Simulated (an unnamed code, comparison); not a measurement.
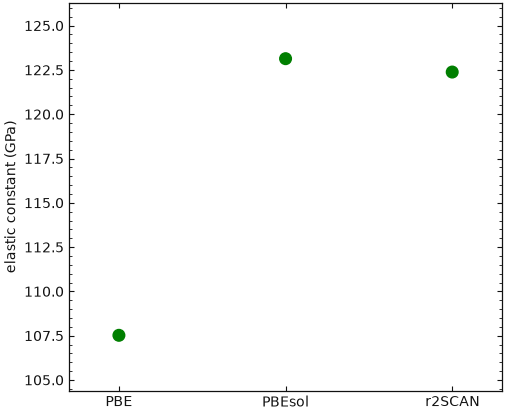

The plot gives the shear constant (C11−C12)/2 of SrTiO₃ (cubic perovskite), space group Pm-3m (No. 221) by several levels of theory; the measured value is left out.

Structure:
```
CELL_PARAMETERS angstrom
3.90528 0.00000 0.00000
0.00000 3.90528 0.00000
0.00000 0.00000 3.90528
ATOMIC_POSITIONS crystal
Sr 0.50000 0.50000 0.50000
Ti 0.00000 0.00000 0.00000
O 0.50000 0.00000 0.00000
O 0.00000 0.50000 0.00000
O 0.00000 0.00000 0.50000
```

Method: density functional and related methods for the ideal system with static nuclei, beside a published experiment (unnamed code).

- measurement temperature: 295 K

The measurement: resonant ultrasound spectroscopy; single crystal.

Settings: PBE: 420 eV, k mesh 8×8×8, own relaxed cell; PBEsol: 420 eV, k mesh 8×8×8, own relaxed cell; r2SCAN: 500 eV, k mesh 8×8×8, own relaxed cell.

Where a cell is printed it is the start; the values come from the cell relaxed at the level named.

Question: What does the experiment give, and which level comes nearest?

Answer: The measured value is 107.2 GPa. Nearest: PBE. From nearest to farthest: PBE 107.5 (+0.3 %); r2SCAN 122.4 (+14 %); PBEsol 123.1 (+15 %) (values in GPa). All levels lie above the measurement.

Keep in mind: about the measurement: sample density about 2% below theoretical; about the measurement and the calculation: same shear constant by the same definition; room temperature against static, sample about 2% below full density; runs made as convergence tests (coarser mesh, lower cutoff, thinner slab) are left out here.

Notes kept with the whole set of runs made for this paper; some concern runs or levels that aren't shown here:
- Warning in the output of PBE, cutoff lowered to 240 eV elastic on 8×8×8: Warning: basis.ecutwfc = 240 eV is below the records' recommended 420 eV, and the density's cutoff is lower with it unless basis.ecutrho_ratio is high enough to keep the records' density cutoff: compare with a run at a higher cutoff
- Some levels began from another cell of the same structure; their results are brought to the same axes.
- The PBE, cutoff lowered to 240 eV energy-volume fit is poor and is not used.
- The levels marked 'coarse k mesh' or 'cutoff lowered' are unconverged on purpose, to show what the saving costs.
- The runs used are flagged as follows: the cutoff lies below the one recommended for the datasets (PBE, cutoff lowered to 240 eV elastic on 8×8×8).

Time and hardware: 13 of the runs behind this (unnamed code; inputs of 5 atoms) took 3 to 61 s of wall time each (median 15 s), on 1 to 2 threads of various AMD EPYC and Intel Xeon processors. Of these: PBEsol cell relaxation, 3 s on 2 threads; r2SCAN cell relaxation, 6.7 s on 2 threads; PBEsol elastic-constant run, 14 s on 2 threads; PBE elastic-constant run (3 runs), 7.2 to 45 s each on 1 to 2 threads; r2SCAN elastic-constant run, 21 s on 2 threads; PBE+D3(BJ) cell relaxation, 61 s on one thread. Launch command of the longest: `dft run input.yaml --threads 1 --pin off --max-ram 2560MiB --backend cpu --events-out ev --progress --plain --runs-dir out`. Each time covers all that its run computed. The hosts were shared, and the unnamed code was a development build.
